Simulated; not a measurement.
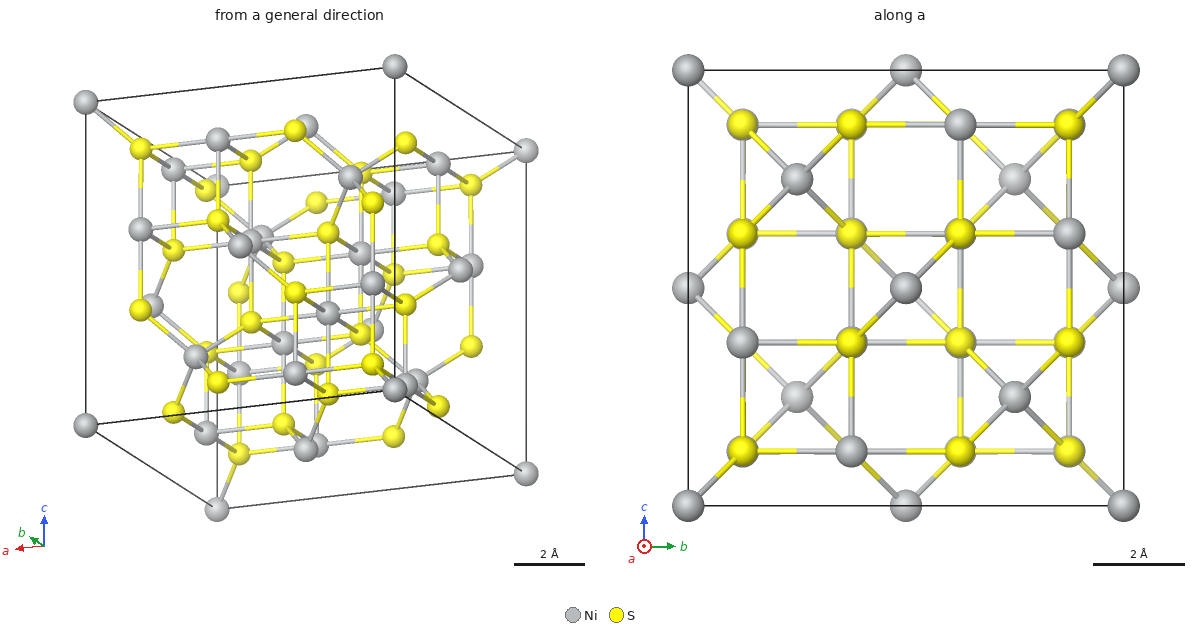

We look at a ball-and-stick model of the crystal from a general direction and along the a axis. Thin lines show the conventional unit cell, with boundary atoms drawn in all their periodic places.

Unit-cell dimensions: a = 9.65 Å, b = 9.65 Å, c = 9.65 Å, α = 90.00°, β = 90.00°, γ = 90.00°.

Sticks mark Ni–S up to 2.98 Å (cut-off distances).

The composition is Ni3S4.

Question: State the lattice type.

Answer: Face-centred cubic.

Question: How many neighbours does S have, and of what kind?

Answer: Each S has four Ni at about 2.1 to 2.4 Å.

Question: In how many dimensions do the bonds extend?

Answer: The bonds build a three-dimensional framework.

The model was built from a structure as deposited in the Crystallography Open Database. Earlier steps of the study may have refined or changed the cell and positions. It was set up as input for a calculation with the program.

Timing: the run behind this (14 atoms in its input) lasted 41 s of wall time on 2 threads of Arm Neoverse V1, with a peak memory of 0.67 GiB. The host was shared, so the time is rough. The program was a development build.
